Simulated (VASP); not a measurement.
System: CsCl-type HfOs, space group Pm-3m, 2 atoms in the cell. The cell is scaled at fixed shape and fractional positions; at the middle volume, cubic a = 3.239 Å. VASP; PBE, VASP PAW PBE potentials, release 64 (Os, Hf_pv), no spin polarisation, no spin-orbit coupling, 8×8×8 k mesh, 520 eV cutoff, Fermi-Dirac smearing of 0.05 eV.

It is a metal. At 16.99 Å³/atom some levels near the Fermi level are X single above at +0.91 eV, M single above at +0.38 eV and X single below at −0.84 eV (named by k point, degeneracy and side).

> How does each level move against the Fermi level from 15.97 Å³/atom to 18.01 Å³/atom?

X single above goes from +1.05 to +0.79 eV, M single above goes from +0.42 to +0.33 eV and X single below goes from −0.93 to −0.78 eV.

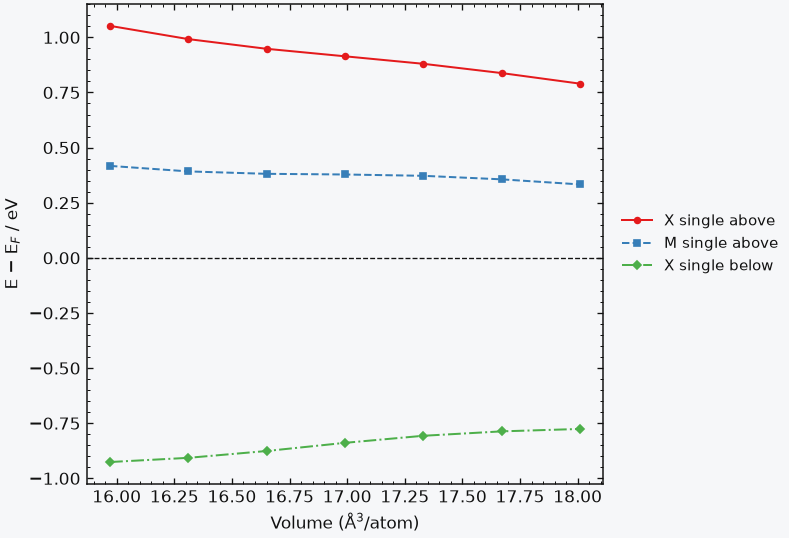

Levels at named k points against volume, from the Fermi level of each run. Each is named by its point, its degeneracy (spin aside) and its side of the Fermi level at the middle volume, where it is the nearest level on that side.

| volume | X single above (eV) | M single above (eV) | X single below (eV) |
| --- | --- | --- | --- |
| 15.97 Å³/atom | 1.05 | 0.42 | −0.93 |
| 16.31 Å³/atom | 0.99 | 0.39 | −0.91 |
| 16.65 Å³/atom | 0.95 | 0.38 | −0.88 |
| 16.99 Å³/atom | 0.91 | 0.38 | −0.84 |
| 17.33 Å³/atom | 0.88 | 0.37 | −0.81 |
| 17.67 Å³/atom | 0.84 | 0.36 | −0.79 |
| 18.01 Å³/atom | 0.79 | 0.33 | −0.78 |

Spin-orbit coupling is left out, which matters for Os and Hf. The Fermi level is that of this mesh and smearing. The pressure runs from 20 to −9 GPa along the series.

Wall-clock times with 2 atoms in the input: PBE single point, 7.3 s; PBE equation of state (6 runs), 8.9 to 17 s each. They ran on one MPI rank of Intel Xeon Platinum 8488C (Sapphire Rapids). Launch command: `mpirun -np 1 vasp_std > vasp.out`. Each time covers all that its run computed. The hosts were shared with other jobs.
